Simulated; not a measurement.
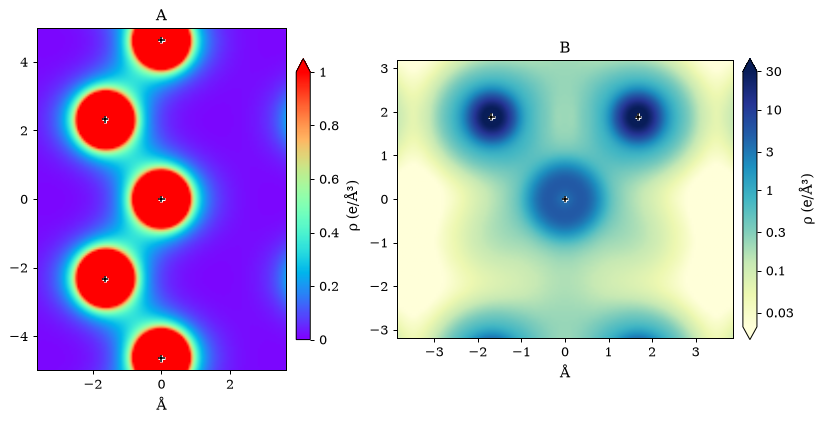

The valence electron density of 2 systems, each on a plane through atoms (crosses mark nuclei in the plane).

Level of theory: DFT PBE+D3(BJ), scalar-relativistic, plane waves, PAW.

System 1: WSe$_{2}$, the (110) plane of the conventional cell. Space group P-6m2; a cell that goes back to a database of computed crystals (as listed there, or changed since), not necessarily the ambient phase.

System 2: Sn, the (110) plane of the conventional cell. Space group Fd-3m.

```xyz
8
Lattice="6.5736 0.0000 0.0000 0.0000 6.5736 0.0000 0.0000 0.0000 6.5736" Properties=species:S:1:pos:R:3 pbc="T T T"
Sn    0.0000    0.0000    0.0000
Sn    3.2868    3.2868    0.0000
Sn    3.2868    0.0000    3.2868
Sn    0.0000    3.2868    3.2868
Sn    1.6434    1.6434    1.6434
Sn    4.9302    4.9302    1.6434
Sn    4.9302    1.6434    4.9302
Sn    1.6434    4.9302    4.9302
```

Match each panel to its system.

Panel A is system 2, Sn: the plane holds Sn. Sn–Sn (2.85 Å): ρ is about 0.35 e/Å³ halfway. Panel B is system 1, WSe$_{2}$: the plane holds W and Se. W–Se (2.53 Å): ρ is about 0.55 e/Å³ halfway.

Timing: of two timed runs behind this (PBE+D3(BJ) cell relaxation; inputs of 2 to 3 atoms), the shorter took 9.4 s of wall time and the longer 36 s, on 2 to 4 threads of Intel Xeon Platinum 8259CL (Skylake/Cascade Lake). The hosts were shared, and the program was a development build.
